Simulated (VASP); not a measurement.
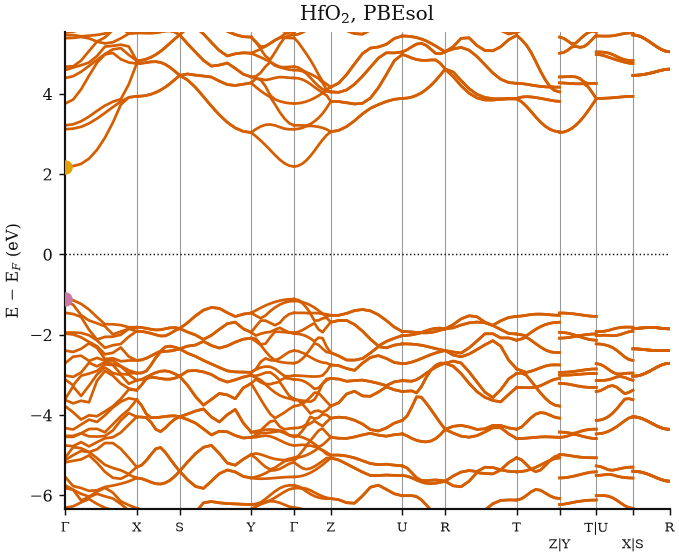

Band structure of HfO₂, space group Pnma (No. 62), 12 atoms in the cell (a = 5.56 Å, b = 3.33 Å, c = 6.50 Å, α = 90.00°, β = 90.00°, γ = 90.00°). Level of theory: PBEsol, VASP PAW PBE potentials, release 64 (Hf_pv, O), no spin polarisation, no spin-orbit coupling, 4×6×3 k mesh, 520 eV cutoff, Fermi-Dirac smearing of 0.05 eV; code VASP 6.6.1. Energies are counted from the Fermi level.

The material is gapped. The gap along this path is 3.30 eV and direct: both edges lie at Γ. The top valence level at Γ is a single band, not degenerate (spin aside). The next level lies only 0.05 eV lower. The top valence band spans 0.8 eV and the lowest conduction band 2.4 eV. The direct gaps are 6.30 eV at S, 5.41 eV at T and 5.80 eV at U.

The PAW data sets were made with another functional. Spin-orbit coupling is left out, which matters for Hf. LDA, GGA and most meta-GGA functionals understate gaps. The usual form of HfO2 is monoclinic. In reduced coordinates of the cell that was run, X is (0, −0.5, 0), S is (−0.5, −0.5, 0), Y is (−0.5, 0, 0), Z is (0, 0, −0.5), U is (0, −0.5, −0.5), R is (−0.5, −0.5, −0.5) and T is (−0.5, 0, −0.5).

Cost: the PBEsol band structure behind this (12 atoms in its input) took 8.9 min on one MPI rank of Intel Xeon Platinum 8259CL (Skylake/Cascade Lake). Command: `mpirun -np 1 vasp_std > vasp.out`. The host was shared with other jobs.
